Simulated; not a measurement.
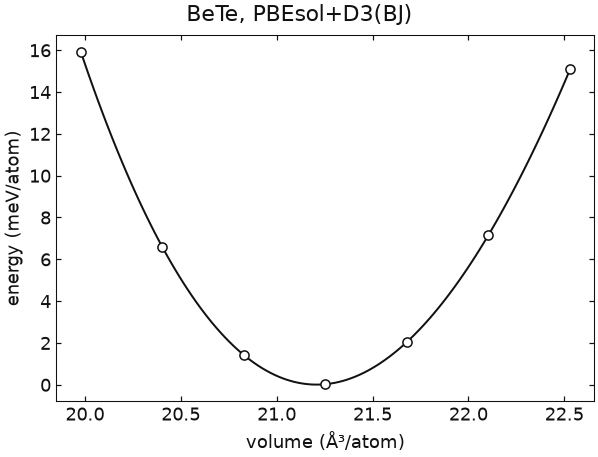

Plotted: energy against volume for BeTe, space group F-43m (No. 216).

Starting cell:
```cif
data_structure
_symmetry_space_group_name_H-M 'P 1'
_symmetry_Int_Tables_number 1
_cell_length_a 3.9174
_cell_length_b 3.9174
_cell_length_c 3.9174
_cell_angle_alpha 60.000
_cell_angle_beta 60.000
_cell_angle_gamma 60.000
_cell_volume 42.51
loop_
_atom_site_label
_atom_site_type_symbol
_atom_site_fract_x
_atom_site_fract_y
_atom_site_fract_z
_atom_site_occupancy
Te1 Te 0.75000 0.75000 0.75000 1
Be1 Be 0.00000 0.00000 0.00000 1
```

Method: plane-wave DFT, no spin polarisation; energies at scaled volumes of the given cell, shape and fractions fixed, counted from the fit's minimum, third-order Birch-Murnaghan fit. Level: PBEsol with D3(BJ).

| setting | value |
| --- | --- |
| k mesh | 8×8×8 |
| occupations | Fermi–Dirac |
| smearing width | 0.05 eV |
| potentials | built-in PAW |
| wave cutoff | 420 eV |
| density cutoff | 1680 eV |

From this curve and the settings, what does the calculation give for the pressure at the same points?

The pressure falls from 4.36 GPa at volume 19.98 Å³/atom to −3.48 GPa at 22.53 Å³/atom, and changes sign near 21.21 Å³/atom.

```json
{"volume (Å³/atom)": "19.98", "pressure (GPa)": "4.36"}
{"volume (Å³/atom)": "20.40", "pressure (GPa)": "2.70"}
{"volume (Å³/atom)": "20.83", "pressure (GPa)": "1.21"}
{"volume (Å³/atom)": "21.25", "pressure (GPa)": "-0.14"}
{"volume (Å³/atom)": "21.68", "pressure (GPa)": "-1.37"}
{"volume (Å³/atom)": "22.10", "pressure (GPa)": "-2.47"}
{"volume (Å³/atom)": "22.53", "pressure (GPa)": "-3.48"}
```

Time and hardware: the PBEsol+D3(BJ) equation of state behind this (2 atoms in its input) took 8.8 s of wall time on 2 threads of Arm Neoverse V1. The host was shared with other jobs. The program was a development build.
